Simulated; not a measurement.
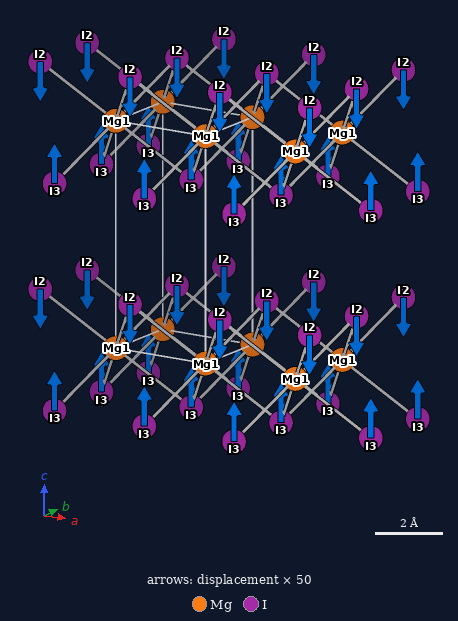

Solid MgI2 (built on the measured structure type). The blue arrows show how the atoms are displaced (without the part that the change of the cell carries along), magnified 50 times. Besides, the cell is strained by +1.9 % along c and none across it (volume +1.9 %). The picture is a ball-and-stick view of the cell of the calculation, repeated 2 × 1 × 1 with one cell outlined, seen slightly off an axis.

All numbers below come from DFT, r2SCAN, plane waves, PAW. (plane-wave cutoff 500 eV; k-point mesh 12 × 12 × 4; occupations fixed; no spin polarisation)

How are the atoms displaced, and what does the calculation give?

Answer. The I atoms are displaced by 0.02 Å relative to the cell: I2 0.02 Å along −c. No relaxation follows. The energy falls by 2.3 meV per atom. Pressure: 0.6 GPa before, 0.4 GPa after. The principal stresses (compression positive) are 0.3 GPa along c and 0.5 GPa across it. The largest forces, 0.026 eV/Å, act on I2 and I3. The space group stays P-3m1 (No. 164).

Limits of the set-up: without a dispersion correction the spacing of layers or molecules that only dispersion holds together is unreliable.

Of two timed runs behind this (r2SCAN single point; inputs of 3 atoms), the shorter took 9.3 s of wall time and the longer 11 s, on 4 threads of Arm Neoverse V1. Launch command: `dft run input.yaml --threads 4 --pin off --max-ram 4608MiB --backend cpu --events-out ev --progress --plain --runs-dir out`. The hosts were shared, and the program was a development build.
